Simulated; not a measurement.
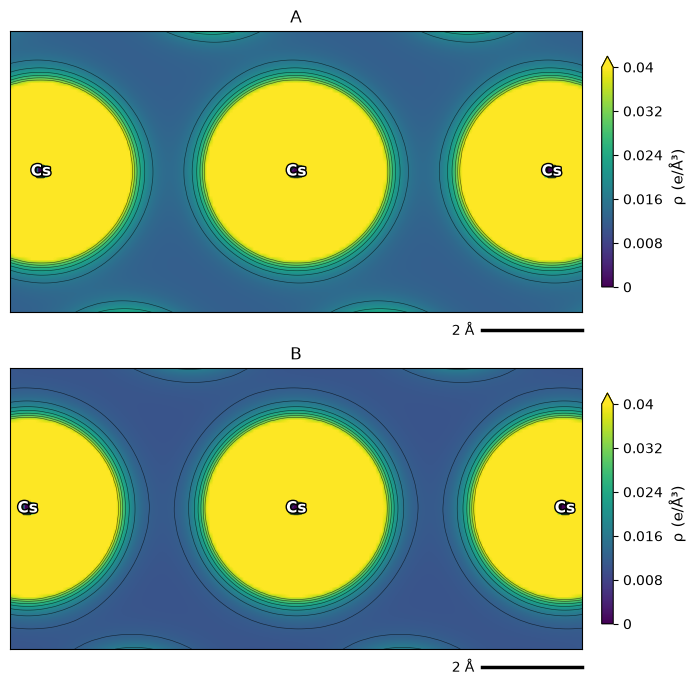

Cs. The valence electron density of two cells that differ in size and shape, on the (001) plane of each (indices in the axes of the calculation cell), at one length scale and on one colour scale: B has 118.7 Å³ an atom and A 102.4.

Computed without spin polarisation.

Method: DFT PBE, scalar-relativistic, plane waves, PAW.

The density is the valence pseudo-density of a PAW calculation; it isn't the true density close to the nuclei.

**What does the compression do to the bonding and the properties?**

From the larger cell to the smaller, the shortest Cs–Cs contact goes from 5.37 to 5.10 Å, and the density at its midpoint from 0.01 to 0.01 e/Å³; the pressure goes from 0.0 to 0.3 GPa.

Run times: of two timed runs behind this (PBE single point), the shorter took 5.7 s of wall time and the longer 14 s, on one thread of Arm Neoverse V1. The hosts were shared, and the program was a development build.
